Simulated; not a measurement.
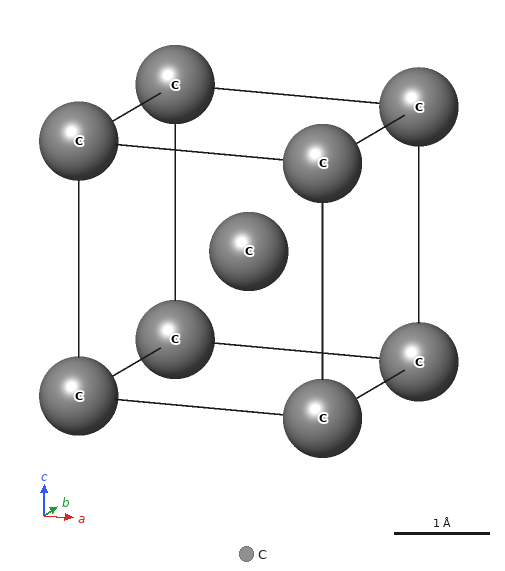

Reference structure: a symmetric starting cell of C (made from another compound by putting C in place of Sn). A ball-and-stick model of the conventional cell (2 times the calculation's cell), seen slightly off an axis. Lengths and directions refer to the drawn axes.

Level of theory: DFT PBE, scalar-relativistic, plane waves, PAW. Set-up: plane-wave cutoff 420 eV; k-point mesh 20 × 20 × 20; occupations gaussian; smearing width 0.1 eV; no spin polarisation.

Change: All lengths are scaled by +2.2 % (volume +6.6 %), the atoms keeping their fractional coordinates. No relaxation follows. The starting cell wasn't computed here and needn't be at equilibrium, so the pressure needn't be due to the change alone.

Predict the response.

The pressure is −31.2 GPa (not all of it need come from the change, since the unchanged cell can be under pressure at this level too). All forces vanish by symmetry. The space group stays Im-3m (No. 229).

The changed structure in the same view:

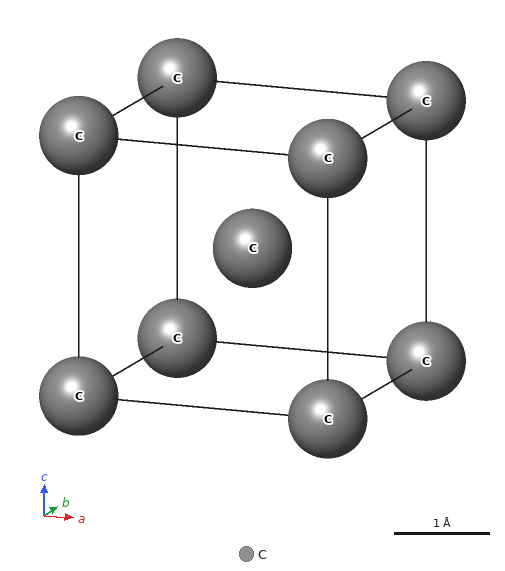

The PBE single point behind this took 0.44 s of wall time on one thread (processor not recorded). The program was a development build.
